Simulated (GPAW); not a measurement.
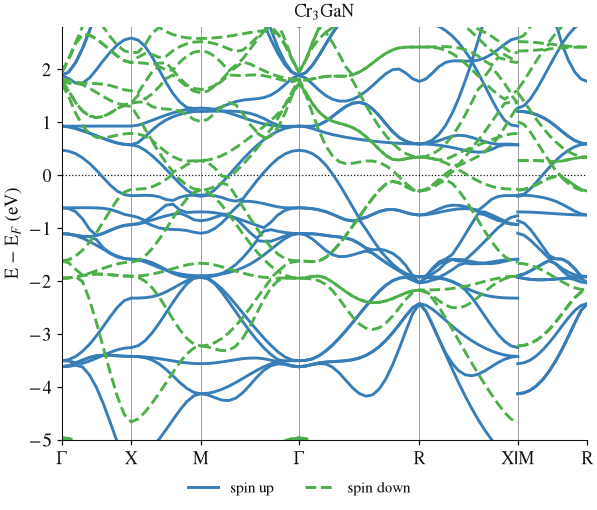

Band structure. Energies are counted from the Fermi level.

What lattice type does the k path imply?

Answer. A simple cubic lattice: the path Γ–X–M–Γ–R–X|M–R runs through the special points of its Brillouin zone.

Calculation on cubic antiperovskite-type Cr3GaN, space group Pm-3m, 5 atoms in the cell; cubic a = 3.829 Å.

Computed with GPAW 26.7.0: PBEsol, Cr d U = 1 eV, PAW data sets generated in the run's folder for this functional, collinear spin, ferromagnetic start, no spin-orbit coupling, 7×7×7 k mesh, 800 eV cutoff, Fermi-Dirac smearing of 0.05 eV.

Does this material conduct, going by its bands?

Answer. A metal: bands cross the Fermi level along this path.

Which levels at R lie nearest to the Fermi level?

Answer. At R the nearest levels lie 0.30 eV below and 0.34 eV above the Fermi level.

The run ends ferromagnetic, with 6.02 μB a cell. The magnetic state is the one that this start led to; another may lie lower. The cell is at 8 GPa in this functional. The cell comes from a database of computed structures, and whether it is the stable form of this composition wasn't checked. Bands are joined in order of energy, so crossings between the computed points show as kinks or gaps.

Timing: the PBEsol+U band structure behind this (5 atoms in its input) took 5.6 min (wall time) on one thread of AMD EPYC 7R43 (Zen 3). The host was shared, so the time is rough.
